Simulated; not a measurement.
**Band-structure calculation of Cu**

Cu (1 atom in the cell), computed with DFT, LDA, PAW with the program's default frozen-core files, scalar-relativistic, no spin polarisation.

The structure derives from an entry of the Crystallography Open Database. It belongs to a series of runs on one base structure; here: functional lda, PAW files. Figures and captions count atoms from 1; the log counts them from 0 in places.

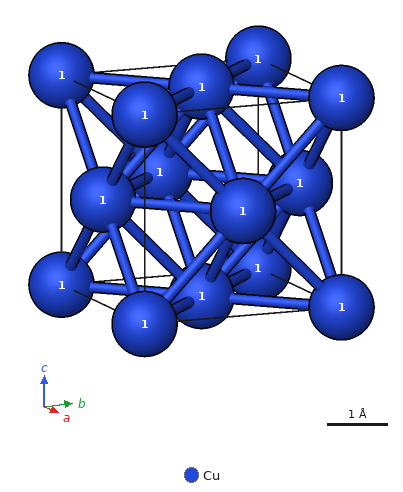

*The input geometry (ball-and-stick view of the cell 4 times as large as that of the calculation, set on its symmetry axes, seen slightly off an axis; atoms are numbered from 1 in the order of the input).*

**The input**
```yaml
crystal:
  lattice:
    - [0.0, 1.8075, 1.8075]
    - [1.8075, 0.0, 1.8075]
    - [1.8075, 1.8075, 0.0]
  atoms:
    - { symbol: Cu, position: [0.0, 0.0, 0.0] }
kpoints:
  mp_grid: { grid: [19, 19, 19] }
  band_path:
    path:
      - [0.0, 0.0, 0.0]
      - [0.5, 0.0, 0.5]
      - [0.625, 0.25, 0.625]
      - [0.375, 0.375, 0.75]
      - [0.0, 0.0, 0.0]
      - [0.5, 0.5, 0.5]
      - [0.5, 0.25, 0.75]
      - [0.5, 0.0, 0.5]
    npoints: 5
scf:
  occupations: { method: fermi_dirac, width: 0.08 }
hamiltonian:
  xc: lda
  pseudopotentials: { kind: paw }
output:
  forces: true
  stress: true
  eigenvalues: true
  efg: { contact_densities: true }
  write_density: true
  write_potential: true
  elf: true
  volumetric_format: npy
```

Machine: 1 thread of an x86-64 CPU, shared host.

Launched with:
```bash
dft run input.yaml --threads 1 --pin off --max-ram 2048MiB --backend cpu --events-out ev --progress --plain --runs-dir out
```

**The program's output**
```
Engine: dft, x86_64-unknown-linux-gnu
Pseudopotentials: kind: paw
Pseudopotential: Cu, paw, valence charge 19, recommended cutoff 420 eV (normal), Cu.paw
Functional definition: SPW92
  exchange = slater_x
  correlation = pw_c
Crystal: 1 atoms, lattice volume = 11.810 Å³
Basis set: ecut = 420 eV, 259 PW (Γ)
Bands: 14, of which v1, the nominal top of the filled ones, is band 10 counted from 1 (9 counted from 0)
Symmetry: 48 space group operations
Space group: Fm-3m (ITA 225), of the structure as read, at distance tolerance 2.3e-5 Å
k-points: 220 of 6859
Non-local potential: Cu, projectors of the file, l = 0: 3, l = 1: 2, l = 2: 3, l = 3: 1
PAW form: soft (Blöchl's): semilocal exchange-correlation on the pseudo side does not see the compensation charge
PAW frozen core: Cu, regenerated for the run's functional, and the local potential with it (the file was generated under x = pbe(κ = 0.804, μ = 0.2195149727645171), c = pbe(β = 0.06672455060314922))
PAW one-centre angular grid: Cu, 590 points (default); XC on 64 Gauss nodes
Initial density: superposition of atomic densities (neutral atoms: chi_scale 0, normalization atom), corrected by the library's trained network
Initial wavefunctions: pseudopotential atomic-orbital guess
Functional: x = slater, c = lda
SCF iter   1: F=—  HF=-6555.691815 eV  |F-HF|=—  |Δ(HF+E_count)|=         —  Δρ=2.40e-2  dr2=3.08e-2  ethr=1.77e-3  ⟨swp⟩=5.5  Hψ=15458  notcnv=0
preconditioner: auto → none  [metal: Δε(μ)=0.007 eV  Ē_g=16.911 eV  σ=0.080 eV  W_gap=0.02  n_scr=0 (ndim 8)  ℏωp=35.8 eV  f_vac=0.000  D(μ)=0.35/eV (n_scr^D=0)]
SCF iter   2: F=—  HF=-6555.684065 eV  |F-HF|=—  |Δ(HF+E_count)|=   7.75e-3  Δρ=1.72e-3  dr2=2.79e-4  ethr=1.62e-4  ⟨swp⟩=2.7  Hψ=6711  notcnv=0  defer=36
SCF iter   3: F=—  HF=-6555.684021 eV  |F-HF|=—  |Δ(HF+E_count)|=   4.48e-5  Δρ=1.40e-3  dr2=6.21e-5  ethr=1.47e-6  ⟨swp⟩=2.0  Hψ=4881  notcnv=0  defer=36
SCF iter   4: F=—  HF=-6555.684056 eV  |F-HF|=—  |Δ(HF+E_count)|=   3.53e-5  Δρ=2.26e-5  dr2=3.40e-8  ethr=3.27e-7  ⟨swp⟩=1.0  Hψ=3065  notcnv=0  defer=36
iter 5 did not close the SCF: its close was put off for the readings that it lacked (scf_convergence_deferred on its scf_iter line)
SCF iter   5: F=-6555.684056 eV  HF=-6555.684056 eV  |F-HF|=1.85e-10  |Δ(HF+E_count)|=   1.12e-7  Δρ=5.00e-6  dr2=9.92e-10  ethr=1.79e-10  ⟨swp⟩=2.1  Hψ=5165  notcnv=0  defer=36
SCF iter   6: F=-6555.684056 eV  HF=-6555.684056 eV  |F-HF|=2.82e-11  |Δ(HF+E_count)|=  3.46e-11  Δρ=8.17e-7  dr2=3.76e-11  ethr=5.22e-12  ⟨swp⟩=4.8  Hψ=15084  notcnv=0
SCF 1 converged in 6 iterations: F = -6555.684056 eV  dr2 = 3.76e-11
  greatest PAW one-centre occupation: 1.000 electrons in one spin orbital (limit 2), on the Cu atom at site 0 (counted from 0), in its partial waves of l = 0
```

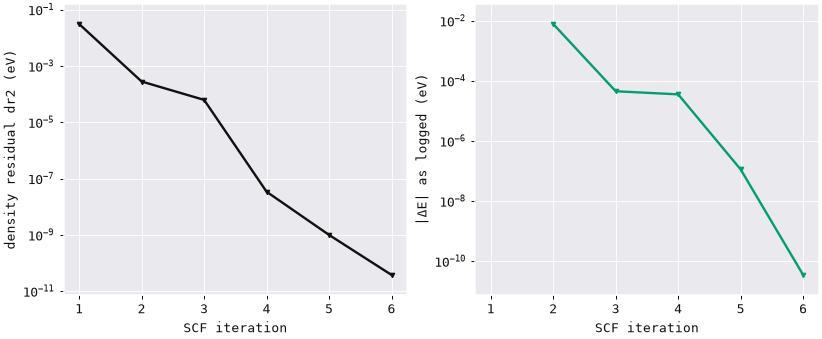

*Convergence of the self-consistent field: density residual dr2 and size of the energy change against the SCF iteration.*

The residual falls at every step.

```
NSCF: frozen V_eff on 36 k-points
SCF converged after 6 iterations
Free energy (F): -6555.684056 eV
Harris-Foulkes:  -6555.684056 eV  (|F-HF|=2.82e-11)
Internal energy: -6555.676752 eV  (E = F + TS)
E sigma→0 (E₀):  -6555.680404 eV
Entropy (-TS):   -0.007304 eV (-7.304 meV/atom)
Fermi energy:    16.367717 eV
--- Per-component energies (eV) ---
  E_band       = -364.081013
  E_kinetic    = 300.432349
  E_local      = -4052.613092  (includes V_loc(G=0)·N_el)
  E_nonlocal   = 393.977530
  E_hartree    = 1780.757271
  E_xc         = -89.108129
  E_vxc        = -115.566810  (∫ρ·V_xc dr)
  E_paw        = -1593.118866  (= ΣΔE_a)
  E_vpaw       = -451.825269  (= ΣTr[D̂ρ^β])
  E_aug_tail   = 0.000220  (compensation charges beyond the density's cutoff)
  E_ewald      = -3296.453696
  E_core_change = 0.449660  (= ΣΔE_core)
  E_smearing   = -0.007304  (= −TS)
  E_closure    = 0.000000  (closes the sum)
  Σ components = -6555.684056   (vs F -6555.684056, Δ=0.00e0)
--- Forces (eV/Å), atoms counted from 1 ---
  atom   1  Cu    -0.00000000    -0.00000000     0.00000000
  max |Σ_I F_I| component: 2.16e-32 eV/Å
--- Stress (GPa, compression-positive) ---
      -12.592466       0.000000      -0.000000
        0.000000     -12.592466      -0.000000
       -0.000000       0.000000     -12.592466
  P = ⅓ Tr σ = -12.5925 GPa (-125.925 kbar)
--- PAW observables at the nuclei: V_zz in 10²¹ V/m², potentials from the cell's mean, atoms counted from 1 ---
  atom   1  Cu V_zz =    +0.000000   η = 0.0000   by run symmetry: forbidden
            electrostatic potential = -3761.234892 V   contact ρ = 146780.252126 e/Å³
--- Band table (eV; the first three rows and the last of 220) ---
  k-point 0: bands = ["-95.4221", "-53.1754", "-53.1754", "-53.1754", "6.9101", "13.2810", "13.2810", "13.2810", "14.1299", "14.1299", "39.0461", "41.3294", "41.3294", "41.3294"]
  k-point 1: bands = ["-95.4217", "-53.1784", "-53.1759", "-53.1759", "7.0113", "13.2593", "13.3007", "13.3007", "14.1221", "14.1221", "38.4170", "40.1365", "41.0049", "41.0049"]
  k-point 2: bands = ["-95.4205", "-53.1870", "-53.1772", "-53.1772", "7.3121", "13.1996", "13.3527", "13.3527", "14.1052", "14.1052", "36.0892", "39.6634", "40.3831", "40.3831"]
  k-point 219: bands = ["-95.4031", "-53.2513", "-53.2471", "-53.2175", "12.1787", "12.6644", "12.8698", "14.0924", "14.8330", "22.1745", "22.3760", "24.6655", "25.5575", "43.2053"]
```

**File rho_z.tsv**
```
# z_ang	rho[e/angstrom^3]
# format = dft-planar-average/11
# lattice	0.000000000	1.807500000	1.807500000
# lattice	1.807500000	0.000000000	1.807500000
# lattice	1.807500000	1.807500000	0.000000000
# sites	1
# site	29	0.000000000	0.000000000	0.000000000
0.000000	4.704905e0
0.142011	4.217061e0
0.284021	3.086332e0
0.426032	1.937305e0
0.568042	1.125866e0
0.710053	6.598942e-1
0.852064	4.195799e-1
0.994074	3.034284e-1
1.136085	2.551461e-1
1.278096	2.433769e-1
1.420106	2.551461e-1
1.562117	3.034284e-1
1.704127	4.195799e-1
1.846138	6.598942e-1
1.988149	1.125866e0
2.130159	1.937305e0
2.272170	3.086332e0
2.414180	4.217061e0
```

**File v_z.tsv**
```
# z_ang	v_es[eV]	v_tot[eV]
# format = dft-planar-average/11
# xc	lda
# density_cutoff_ev	1680
# datasets	Cu=:simpson_from_first_knot:soft:shift=-2679975
# lattice	0.000000000	1.807500000	1.807500000
# lattice	1.807500000	0.000000000	1.807500000
# lattice	1.807500000	1.807500000	0.000000000
# sites	1
# site	29	0.000000000	0.000000000	0.000000000
0.000000	-1.001619e0	-1.553073e1
0.142011	-5.587983e-1	-1.493443e1
0.284021	7.682778e-1	-1.318053e1
0.426032	2.961198e0	-1.037074e1
0.568042	5.899845e0	-6.720665e0
0.710053	9.249466e0	-2.648271e0
0.852064	1.245333e1	1.217530e0
0.994074	1.493808e1	4.236013e0
1.136085	1.637574e1	6.020997e0
1.278096	1.680489e1	6.570791e0
1.420106	1.637574e1	6.020997e0
1.562117	1.493808e1	4.236013e0
1.704127	1.245333e1	1.217530e0
1.846138	9.249466e0	-2.648271e0
1.988149	5.899845e0	-6.720665e0
2.130159	2.961198e0	-1.037074e1
2.272170	7.682778e-1	-1.318053e1
2.414180	-5.587983e-1	-1.493443e1
```

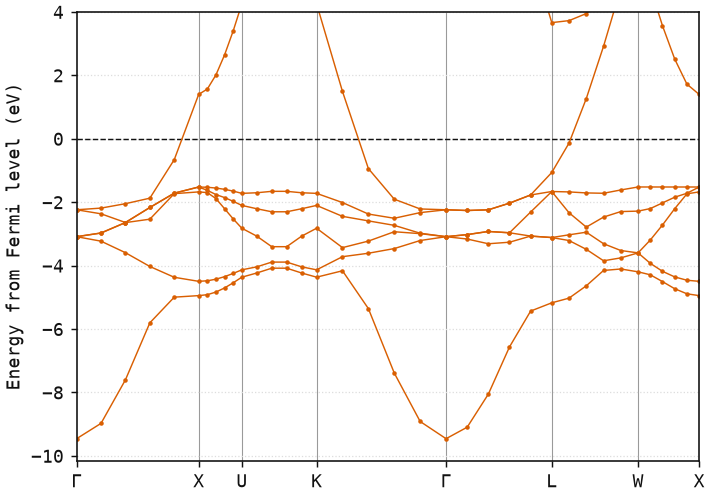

*Band structure along Γ–X–U–K–Γ–L–W–X, with energies from the Fermi level.*

Bands cross the Fermi level: a metal at this level of theory.

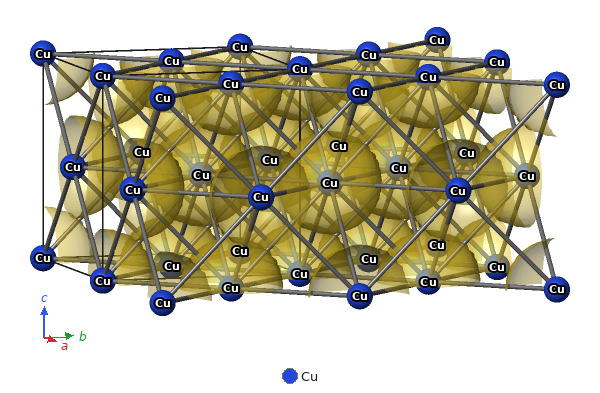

*Isosurface of the valence pseudo-density at 0.6 e/Å³ (yellow), seen slightly off an axis. Sticks mark near contacts. The outline is the cell set on symmetry axes.*

At this value the density breaks into separate islands; it holds about 85 % of the electrons treated as valence (semicore included). It is pinched off along the Cu–Cu (2.56 Å) contacts. On the grid the lowest density along these lines, outside the cores, is 0.27 e/Å³ (Cu–Cu, 2.56 Å). The fields are those of the smooth PAW valence density.

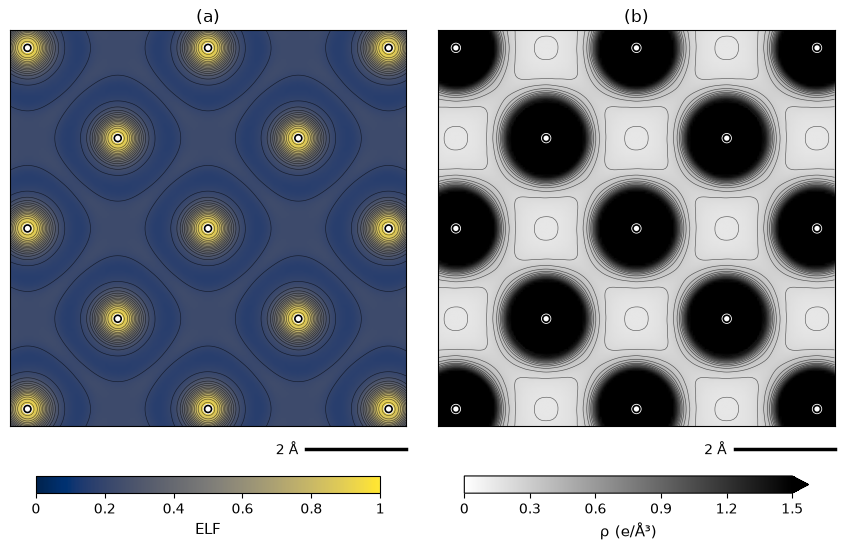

*(a) ELF; (b) valence pseudo-density on the (001) plane of the conventional cell. Circles mark the nuclei in the plane (Cu).*

The plane passes through Cu nuclei. Cu–Cu (2.56 Å): the density is about 0.27 e/Å³ at the midpoint; the ELF is about 0.20 at the midpoint (no localised pair between them). Away from the nuclei the density in this plane falls to 0.14 e/Å³ at its lowest. The strong features right at Cu lie inside the PAW spheres (semicore, d or f shells) and say nothing about bonding.

**Results in brief**

- outcome: converged
- space group (tolerance 0.01 Å): Fm-3m (225)
- electrons treated: 19
- free energy: −6555.6841 eV
- Fermi energy: 16.368 eV
- pressure: −12.59 GPa
- field gradient V_zz (10²¹ V/m²): zero at all sites
- electronic character: metal
- largest force (length of the vector): under 0.001 eV/Å
- wall time: 4.2 s
- peak memory: 0.47 GiB

The cell is under a tension of 12.6 GPa at this level, so it is not at its volume of zero pressure.
